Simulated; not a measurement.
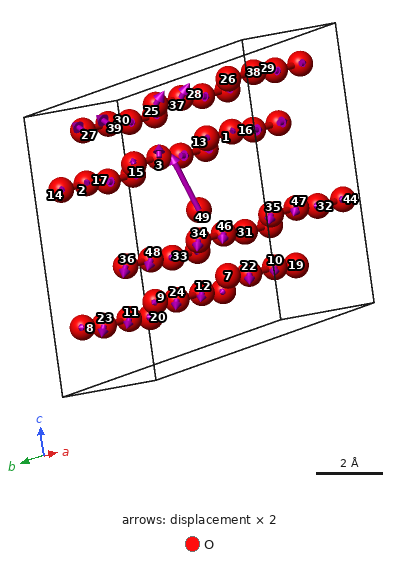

This is a relaxation of a defect cell of composition O. The starting structure is drawn; purple arrows show the displacements, 2 times their true length.

A ball-and-stick model of the cell of the calculation (origin shifted), seen from a free direction.

Case: O interstitial, charge +0, atoms relaxed at the host's cell.

All numbers below come from DFT PBE+D3(BJ), scalar-relativistic, plane waves, PAW. Set-up: plane-wave cutoff 420 eV; k-point mesh 2 × 2 × 2; occupations gaussian; smearing width 0.01 eV; no spin polarisation; atoms relaxed in a fixed cell; force threshold 0.025 eV/Å; at most 45 steps.

**Describe the change and its energy.**

An O atom moves most: 0.99 Å roughly along [−2 0 3]. The cell doesn't change. Some distances before and after: O–O 2.119 → 1.292 Å, O–O 1.215 → 1.309 Å, O–O 1.215 → 1.209 Å. New near contacts form: O–O (2.12 → 1.29 Å). After 15 geometry steps the energy has fallen by 2.212 eV per cell of the calculation. The largest force component goes from 1.3 to 0.017 eV/Å. The run took 9 min on 4 threads of Arm Neoverse V1, on a shared host, peak memory 2.7 GiB.
